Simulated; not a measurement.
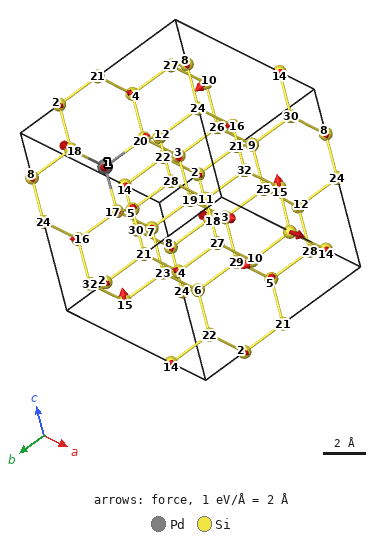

Starting geometry of a defect cell of composition Si31Pd (cell charge +2) with the computed forces as red arrows. The picture is a ball-and-stick view of the cell of the calculation, seen from a free direction.

Case: Pd on a Si site (a), charge +2, atoms relaxed at the host's cell.

Level of theory: DFT LDA, scalar-relativistic, plane waves, PAW.

The input:
```yaml
crystal:
  lattice:
    - [-5.401942276, -5.401942276, 5.401942276]
    - [5.401942276, -5.401942276, -5.401942276]
    - [5.401942276, 5.401942276, 5.401942276]
  atoms:
    - { symbol: Pd, position: [0.2555863688, 0.7562865141, 0.7551433762] }
    - { symbol: Si, position: [0.0017985239, 0.7508546014, 0.0013871174] }
    - { symbol: Si, position: [0.5009541974, 0.5025841071, 0.7504844288] }
    - { symbol: Si, position: [0.2502313327, 0.5025424221, 0.001218561] }
    - { symbol: Si, position: [-0.0008476023, 0.4997718888, 0.2508283815] }
    - { symbol: Si, position: [0.7503189803, 0.7509891756, 0.2505410614] }
    - { symbol: Si, position: [0.5012955019, 0.7508625043, 0.5019924206] }
    - { symbol: Si, position: [0.0018966646, 0.0017374259, 0.7504848666] }
    - { symbol: Si, position: [0.7501269025, 0.2507942999, 0.750545405] }
    - { symbol: Si, position: [0.4988125087, 0.2506950337, -0.0009243513] }
    - { symbol: Si, position: [0.2503304517, 0.250887762, 0.2504470845] }
    - { symbol: Si, position: [-0.0005454694, 0.2517125191, 0.4997043697] }
    - { symbol: Si, position: [0.7508476393, 0.4999445514, 0.4995874594] }
    - { symbol: Si, position: [0.7500677549, -0.0005423512, -0.0009078724] }
    - { symbol: Si, position: [0.4988821988, -0.0004828353, 0.2503865427] }
    - { symbol: Si, position: [0.2502368672, 0.0018982028, 0.5020528447] }
    - { symbol: Si, position: [0.2489953333, 0.7508968613, 0.4978473719] }
    - { symbol: Si, position: [-0.0041561774, 0.7466005023, 0.7450452622] }
    - { symbol: Si, position: [0.5002129786, 0.5010767605, 0.5006801157] }
    - { symbol: Si, position: [0.2516038647, 0.5028634304, 0.7515589593] }
    - { symbol: Si, position: [0.0003833343, 0.5010184902, 0.0003224079] }
    - { symbol: Si, position: [0.7500583752, 0.7508831816, 0.0003079105] }
    - { symbol: Si, position: [0.5000811339, 0.7508955573, 0.2502398327] }
    - { symbol: Si, position: [0.0004815086, 0.0009810233, 0.5007200347] }
    - { symbol: Si, position: [0.7506310729, 0.2512653194, 0.5007915228] }
    - { symbol: Si, position: [0.4999854981, 0.2507921986, 0.7505096956] }
    - { symbol: Si, position: [0.2502555576, 0.2507703742, 0.0002597567] }
    - { symbol: Si, position: [0.0004948748, 0.2512333512, 0.2508416192] }
    - { symbol: Si, position: [0.7505882014, 0.5010867403, 0.2508435999] }
    - { symbol: Si, position: [0.7500984746, 0.000647871, 0.7505000744] }
    - { symbol: Si, position: [0.5040573967, 0.0086980411, 0.008162628] }
    - { symbol: Si, position: [0.2502489519, 0.0006877993, 0.2502625589] }
  host:
    lattice:
      - [0.0, 2.700971138, 2.700971138]
      - [2.700971138, 0.0, 2.700971138]
      - [2.700971138, 2.700971138, 0.0]
    atoms:
      - { symbol: Si, position: [0.75, 0.75, 0.75] }
      - { symbol: Si, position: [0.5, 0.5, 0.5] }
total_charge: 2
basis:
  ecutwfc: 420
  xc_grid: 2
kpoints:
  mp_grid: { grid: [3, 3, 3], shift: [0.0, 0.0, 0.0] }
hamiltonian:
  xc: lda
scf:
  occupations: { method: gaussian, width: 0.02 }
output:
  forces: true
  stress: false
  eigenvalues: true
  charged_corrections:
    defect_position: [0.25, 0.75, 0.75]
    epsilon: [[13.2637, 0.0, 0.0], [0.0, 13.2637, 0.0], [0.0, 0.0, 13.2637]]
  write_density: true
  write_potential: true
  elf: true
  volumetric_format: npy
relax:
  adjacent_minimum: "off"
  f_tol: 0.025
  max_steps: 45
```

Command:
```bash
dft run input.yaml --threads 4 --pin off --max-ram 8192MiB --backend cpu --events-out ev --progress --plain --runs-dir out
```

> What follows when this structure is relaxed?

It isn't relaxed: the largest force vector, on Si18, is 0.57 eV/Å. The final displacements follow the starting forces only in part (cosine between the two patterns 0.68). The energy falls by 44.7 meV per cell of the calculation in 2 accepted moves (3 points after the start). Largest force component: 0.43 eV/Å at the start, 0.0021 eV/Å at the end. 1 step only repeated the SCF at the same geometry. Si18 moves most: 0.049 Å roughly along [1 3 3]. By element the largest moves are Si 0.049 Å, Pd 0.044 Å. The lattice vectors keep their values. Some distances before and after: Si13–Si18 2.299 → 2.347 Å, Si10–Si31 2.310 → 2.347 Å, Pd1–Si20 2.348 → 2.368 Å, Si2–Si18 2.367 → 2.347 Å. Bond angles that change, for instance: Pd1–Si18–Si13 111.3° → 108.2°, Si2–Si18–Si8 108.6° → 110.7°. Cost: 3.8 min on 4 threads of Intel(R) Xeon(R) Processor @ 2.10GHz (Emerald Rapids), on a shared host, peak memory 1.9 GiB.

Limits of the set-up: the cell is charged, on a uniform background, and energies carry no finite-size correction.
